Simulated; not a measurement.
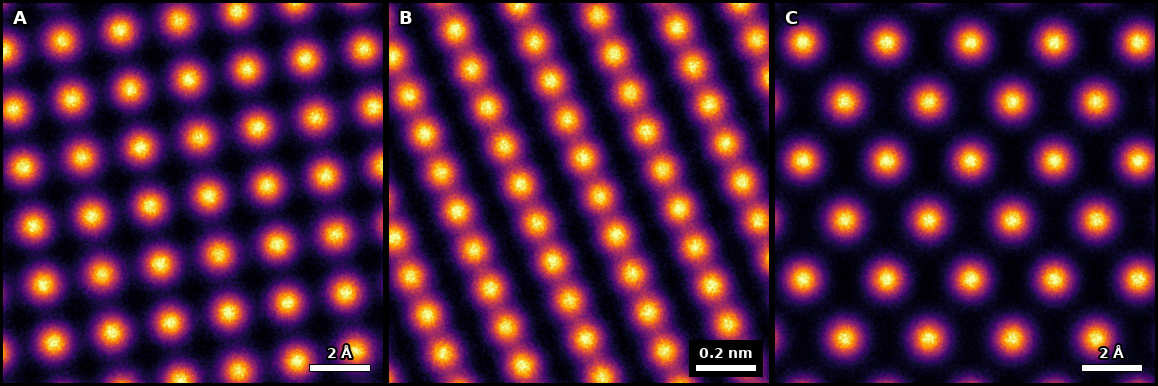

Three views of LuPt$_{3}$ (Pm-3m, No. 221) along different zone axes. Simulated as the projected potential of neutral atoms (B = 0.8 Å²) blurred by a 0.75 Å probe, the thin-sample limit of integrated differential phase contrast. Shot noise was added. Structure: the geometry relaxed with DFT, PAW plane waves, r2scan.

```cif
data_structure
_symmetry_space_group_name_H-M 'P 1'
_symmetry_Int_Tables_number 1
_cell_length_a 4.0535
_cell_length_b 4.0535
_cell_length_c 4.0535
_cell_angle_alpha 90.000
_cell_angle_beta 90.000
_cell_angle_gamma 90.000
_cell_volume 66.60
loop_
_atom_site_label
_atom_site_type_symbol
_atom_site_fract_x
_atom_site_fract_y
_atom_site_fract_z
_atom_site_occupancy
Pt1 Pt 0.00000 0.50000 0.50000 1
Pt2 Pt 0.50000 0.00000 0.50000 1
Pt3 Pt 0.50000 0.50000 0.00000 1
Lu1 Lu 0.00000 0.00000 0.00000 1
```

**Match the panels to the zone axes [001], [110] and [211].**

A is [001]: projected cell 4.05 × 4.05 Å, 90°, plane group p4mm. B is [211]: projected cell 2.34 × 2.87 Å, 90°. C is [110]: projected cell 2.87 × 4.05 Å, 90°.

Timing: the run behind this (4 atoms in its input) took 68 s of wall time on 2 threads of Arm Neoverse V1. Launch command: `dft run input.yaml --threads 2 --pin off --max-ram 3584MiB --backend cpu --events-out ev --progress --plain --runs-dir out`. The host was shared with other jobs. The program was a development build.
